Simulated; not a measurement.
# CoNiO2: 5 runs along one coordinate

System: CoNiO2 (4 atoms in the cell).
Method: Kohn-Sham DFT of a periodic cell, LDA, built-in PAW, spin-polarised.

The 5 runs differ only in the geometry, by an even scaling of the cell at fixed fractional positions. The structure derives from a Materials Project entry.

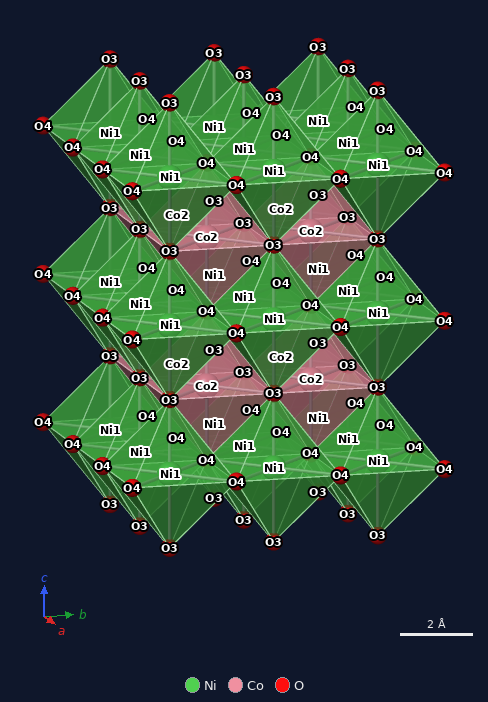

Figure 1. The structure of run 3 (polyhedral view of the cell of the calculation, repeated 2 × 2 × 2, seen at an oblique angle; polyhedra are completed across the faces of the cell; atoms are numbered from 1 in the order of the input). An atom can appear more than once, as a periodic image.

### Input of run 3
```yaml
crystal:
  lattice:
    - [3.014333, 0.0, 0.0]
    - [0.0, 3.014333, 0.0]
    - [0.0, 0.0, 4.222285]
  atoms:
    - { symbol: Ni, position: [0.0, 0.0, 0.0], spin: 1.0 }
    - { symbol: Co, position: [0.5, 0.5, 0.5], spin: 2.0 }
    - { symbol: O, position: [0.0, 0.0, 0.5] }
    - { symbol: O, position: [0.5, 0.5, 0.0] }
hamiltonian:
  xc: lda
  pseudopotentials: { kind: paw }
magnetization:
  spin_polarized: true
kpoints:
  mp_grid: { grid: [9, 9, 6] }
scf:
  occupations: { method: fermi_dirac, width: 0.05 }
output:
  forces: true
  stress: true
  eigenvalues: true
  write_density: true
  write_potential: true
  elf: true
  volumetric_format: npy
```

Command:
```bash
dft run input.yaml --threads 2 --pin off --max-ram 5632MiB --backend cpu --events-out ev --progress --plain --runs-dir out
```

Run 4 differs from it as follows:
```diff
-    - [3.014333, 0.0, 0.0]
-    - [0.0, 3.014333, 0.0]
-    - [0.0, 0.0, 4.222285]
+    - [3.034296052, 0.0, 0.0]
+    - [0.0, 3.034296052, 0.0]
+    - [0.0, 0.0, 4.2502479672]
```

### Results, with one run withheld

```csv
run,volume per atom (Å³),"free energy per atom, from the lowest run given (meV)",pressure (GPa)
1,9.207,0.00,−17.19
2,9.399,22.04,−19.67
3,9.591,47.14,−22.21
4,9.783,?,?
5,10.167,138.74,−28.35
```

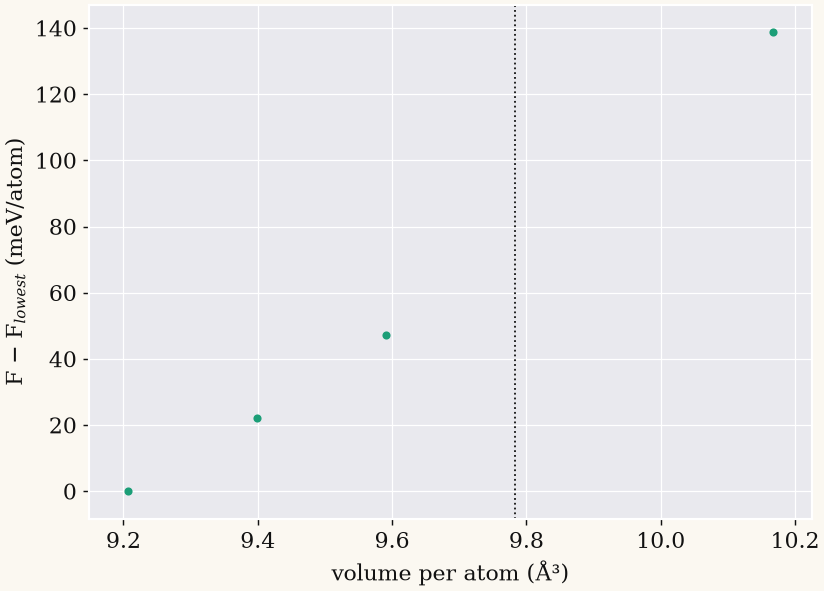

Figure 2. Free energy per atom of the runs given; the dotted line marks run 4.

What should run 4 give?

A quadratic polynomial in V^(−2/3) (the Birch–Murnaghan form), fitted to the 4 runs given, misses them by at most 0.05 meV per atom. With x = V^(−2/3) − 0.22169 Å⁻², it reads F = 45.698 − 8952.3 x + 2.1489e+05 x² (meV per atom). At run 4 it gives 75.23 meV per atom, and the run itself gives 75.11. The slope of the fit gives a pressure −dF/dV of −24.52 GPa there, and the run prints −24.56 GPa. The fit has no minimum inside this range.

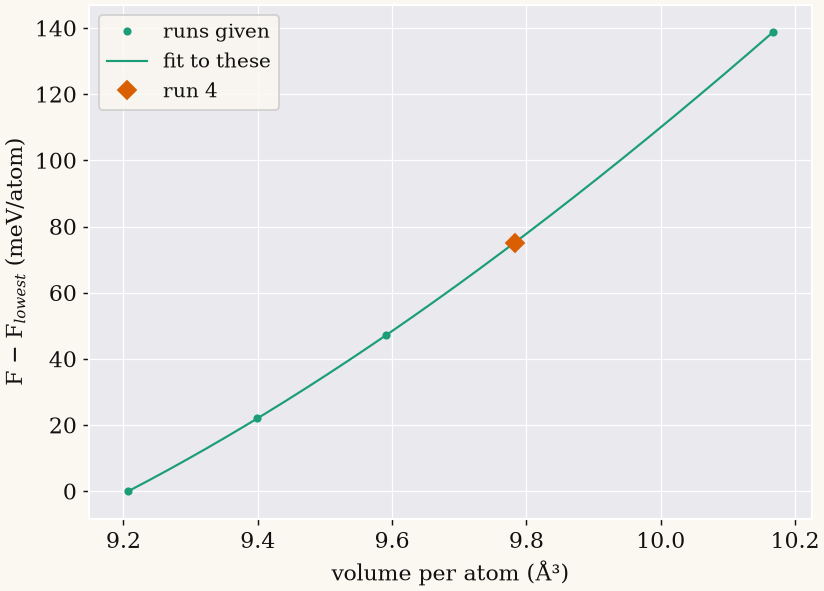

Figure 3. The fit and the withheld run.

### Output, shortened to warnings, some set-up lines, iterations and results (run 4)
```
Basis set: ecut = 420 eV, 751 PW (Γ)
Symmetry: 16 space group operations
k-points: 60 of 486
Initial density: superposition of atomic densities (chi_scale 0.1, normalization cell, long waves kept (reshape's long-wave potential 0.00 eV rms))
[...]
SCF iter   1: F=—  HF=-11941.330884 eV  |F-HF|=—  |Δ(HF+E_count)|=         —  Δρ=1.74e-1 (↑9.11e-2 ↓1.74e-1)  dr2=1.91e1  dr2_m=1.17e0  M=2.136 μB ∫|m|=2.136 μB  β_m=0.30  …
SCF iter   2: F=—  HF=-11942.454499 eV  |F-HF|=—  |Δ(HF+E_count)|=    1.12e0  Δρ=5.70e-2 (↑5.55e-2 ↓5.70e-2)  dr2=1.42e0  dr2_m=6.68e-1  M=3.187 μB ∫|m|=3.188 μB  β_m=0.34  …
SCF iter   3: F=—  HF=-11942.888490 eV  |F-HF|=—  |Δ(HF+E_count)|=   4.34e-1  Δρ=4.89e-2 (↑3.91e-2 ↓4.89e-2)  dr2=6.30e-1  dr2_m=5.00e-1  M=3.371 μB ∫|m|=3.371 μB  β_m=0.58  …
SCF iter   4: F=—  HF=-11943.166029 eV  |F-HF|=—  |Δ(HF+E_count)|=   2.78e-1  Δρ=3.41e-2 (↑2.44e-2 ↓3.41e-2)  dr2=5.71e-1  dr2_m=5.19e-2  M=3.623 μB ∫|m|=3.628 μB  β_m=0.54  …
SCF iter   5: F=—  HF=-11943.045470 eV  |F-HF|=—  |Δ(HF+E_count)|=   1.21e-1  Δρ=1.34e-2 (↑6.13e-3 ↓1.34e-2)  dr2=7.39e-2  dr2_m=1.24e-2  M=3.666 μB ∫|m|=3.675 μB  β_m=0.65  …
[... 7 lines ...]
SCF iter  13: F=—  HF=-11943.057516 eV  |F-HF|=—  |Δ(HF+E_count)|=   1.40e-6  Δρ=6.01e-5 (↑1.89e-5 ↓6.01e-5)  dr2=7.87e-7  dr2_m=4.37e-7  M=3.714 μB ∫|m|=3.726 μB  β_m=0.92  …
SCF iter  14: F=—  HF=-11943.057516 eV  |F-HF|=—  |Δ(HF+E_count)|=   5.37e-8  Δρ=1.67e-5 (↑5.08e-6 ↓1.67e-5)  dr2=1.26e-7  dr2_m=1.61e-8  M=3.713 μB ∫|m|=3.726 μB  β_m=0.96  …
SCF iter  15: F=—  HF=-11943.057516 eV  |F-HF|=—  |Δ(HF+E_count)|=   2.15e-8  Δρ=3.37e-6 (↑2.10e-6 ↓3.37e-6)  dr2=4.11e-9  dr2_m=7.53e-10  M=3.713 μB ∫|m|=3.726 μB  β_m=0.96  …
SCF iter  16: F=-11943.057516 eV  HF=-11943.057516 eV  |F-HF|=4.47e-9  |Δ(HF+E_count)|=  5.46e-12  Δρ=2.67e-6 (↑1.24e-6 ↓2.67e-6)  dr2=4.94e-9  dr2_m=2.74e-10  M=3.713 μB …
SCF 1 converged in 16 iterations: F = -11943.057516 eV  dr2 = 4.94e-9
SCF converged after 16 iterations
Magnetization: 3.7134 μB (25.3567 up, 21.6433 down)
Absolute magnetization: 3.7257 μB (∫|ρ↑−ρ↓|, with the PAW one-centre terms)
Spin contamination: 0.0152 ħ² per cell (⟨S²⟩ above its minimum at these occupations)
Per-site moments (μB) at R_I (Å): [(0.6876142351618557, 0.8766136432350001), (2.4078231800708525, 0.8766136432350001), (0.26798923873718994, 0.8766136432350001), (0.19421739300651977, 0.8766136432350001)]
Free energy (F): -11943.057516 eV
Harris-Foulkes:  -11943.057516 eV  (|F-HF|=4.47e-9)
Internal energy: -11942.991856 eV  (E = F + TS)
E sigma→0 (E₀):  -11943.024686 eV
Entropy (-TS):   -0.065660 eV (-16.415 meV/atom)
Fermi energy:    12.884156 eV
--- Per-component energies (eV) ---
  E_band       = -672.666378
  E_kinetic    = 1065.403226
  E_local      = -7586.788224  (includes V_loc(G=0)·N_el)
  E_nonlocal   = 1217.379876
  E_hartree    = 3110.020577
  E_xc         = -378.786009
  E_vxc        = -489.547679  (∫ρ·V_xc dr)
  E_paw        = -3316.665307  (= ΣΔE_a)
  E_vpaw       = -1099.162478  (= ΣTr[D̂ρ^β])
  E_aug_tail   = 0.005058  (compensation charges beyond the density's cutoff)
  E_ewald      = -6054.607267
  E_core_change = 1.046214  (= ΣΔE_core)
  E_smearing   = -0.065660  (= −TS)
  E_closure    = -0.000000  (closes the sum)
  Σ components = -11943.057516   (vs F -11943.057516, Δ=0.00e0)
--- Forces (eV/Å), atoms counted from 1 ---
  atom   1  Ni    -0.00000000     0.00000000     0.00000000
  atom   2  Co     0.00000000    -0.00000000     0.00000000
  atom   3  O     -0.00000000     0.00000000     0.00000000
  atom   4  O      0.00000000    -0.00000000     0.00000000
  max |Σ_I F_I| component: 1.02e-28 eV/Å
--- Stress (GPa, compression-positive) ---
      -24.581085       0.000000       0.000000
        0.000000     -24.581085       0.000000
        0.000000       0.000000     -24.513107
  P = ⅓ Tr σ = -24.5584 GPa (-245.584 kbar)
```

Run times: 5 timed runs behind this (LDA single point; inputs of 4 atoms) took 7.7 to 9.8 s of wall time each (median 8.5 s), on 2 threads of Arm Neoverse V2. The hosts were shared, so the times are rough. The program was a development build.
